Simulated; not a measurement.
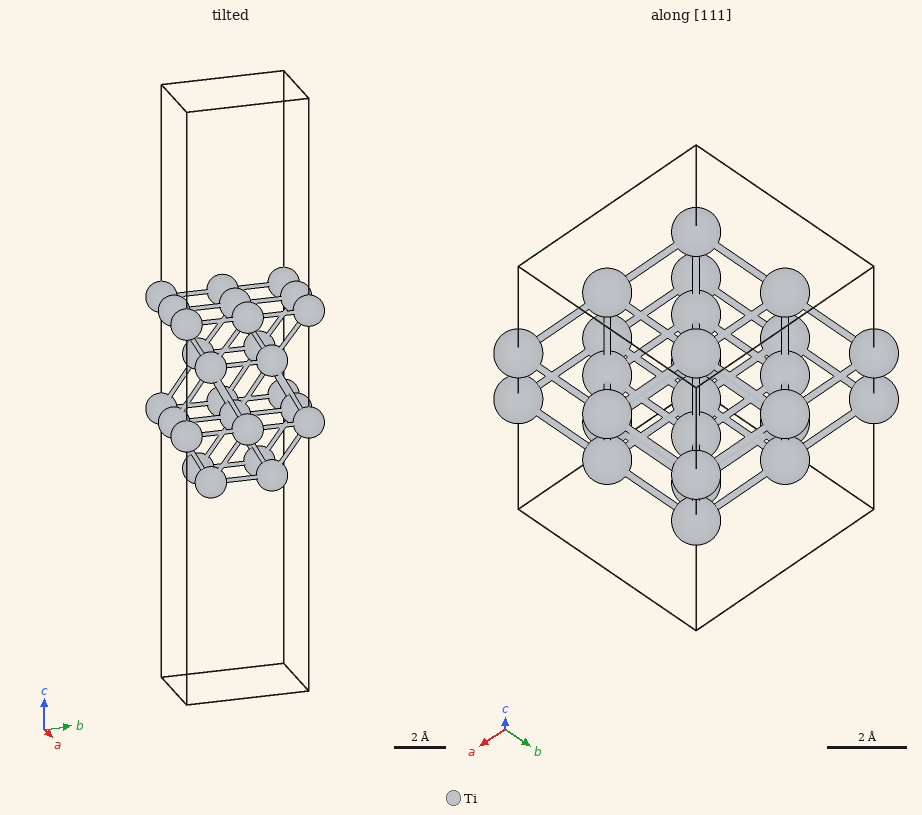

We look at a ball-and-stick model of the crystal slightly off an axis and along [111]. Thin lines show the simulation cell, with boundary atoms drawn in all their periodic places. Cell: a = 5.534 Å, b = 5.534 Å, c = 23.777 Å, α = 90.00°, β = 90.00°, γ = 109.47°.

Caption:

The element is titanium. The cell holds 16 atoms. Numbers of contacts at bonding distance: Ti 6 to 8 (mean 7.0). Some metal-metal contacts may not be counted. The contacts within bonding distance build Ti layers parallel to (001).

It derives from a structure based on an entry of the Crystallography Open Database, from which, or from its relaxed cell, a slab was cut. The atoms were relaxed in a fixed cell with the program, DFT PBE+D3(BJ), scalar-relativistic, plane waves, PAW, but for eight held in place.

A run of the PBE+D3(BJ) relaxation behind this (16 atoms in its input) took 1.8 min of wall time on 4 threads of Arm Neoverse V1, with a peak memory of 2.1 GiB. The host was shared with other jobs. The program was a development build.
